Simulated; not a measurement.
This input was run:

```
crystal:
  lattice:
    - [3.9627013061, 0.0, 0.0]
    - [0.0, 4.2337018477, 0.0]
    - [0.0, 0.0, 31.5581319993]
  atoms:
    - { symbol: Ge, position: [0.75, 0.5989681805, 0.4616089275] }
    - { symbol: Se, position: [0.25, 0.0174007189, 0.4587952116] }
    - { symbol: Se, position: [0.75, 0.5174007189, 0.5412047884] }
    - { symbol: Ge, position: [0.25, 0.0989681805, 0.5383910725] }
  periodic: [true, true, false]
basis:
  ecutwfc: 420
kpoints:
  mp_grid: { grid: [6, 6, 1] }
  band_path:
    path:
      - [0, 0, 0]
      - [0.5, 0, 0]
      - [0.5, 0.5, 0]
      - [0, 0.5, 0]
      - [0, 0, 0]
      - [0.5, 0.5, 0]
    npoints: 3
hamiltonian:
  xc: hse06
  dispersion: d3bj
scf:
  occupations: { method: gaussian, width: 0.02 }
output:
  forces: true
  stress: true
  eigenvalues: true
  populations: true
  write_density: true
  write_potential: true
  elf: true
  volumetric_format: npy
```

Command:
```bash
dft run input.yaml --threads 2 --pin off --max-ram 5120MiB --backend cpu --events-out ev --progress --plain --runs-dir out
```

What does the potential across the slab give for the band edges against vacuum?

From the vacuum level at the right face the ionisation potential is 4.94 eV and the electron affinity 2.91 eV; the left face gives the same. The slab's gap, their difference before rounding, is 2.04 eV. The two vacuum levels agree, so the slab has no net dipole along its normal. The outermost atoms are 2.6 Å apart, which leaves 29.0 Å of vacuum in a cell 31.6 Å high.

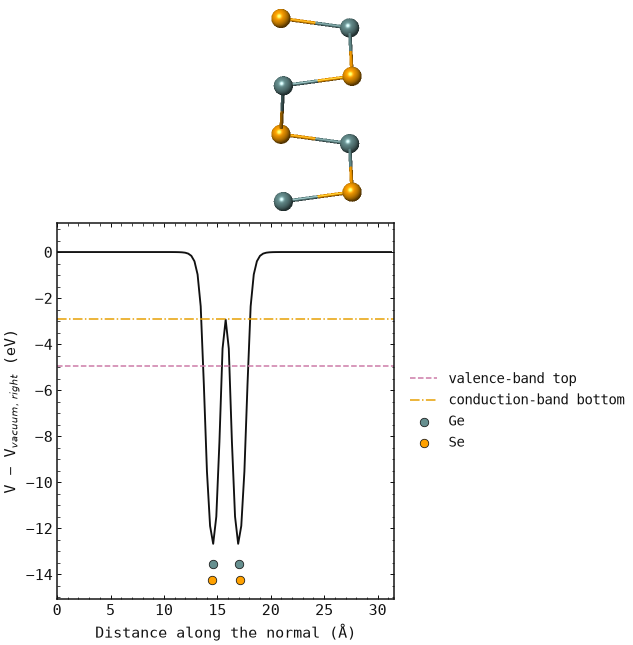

Plane-averaged electrostatic potential energy of an electron across the slab; circles at the bottom mark the heights of the atoms. The structure is drawn too.

The HSE06+D3(BJ) single point behind this (4 atoms in its input) took 15 min (wall time) on 2 threads of AMD EPYC 9R45 (Zen 5), with a peak memory of 3.7 GiB. The host was shared, and the program was a development build.
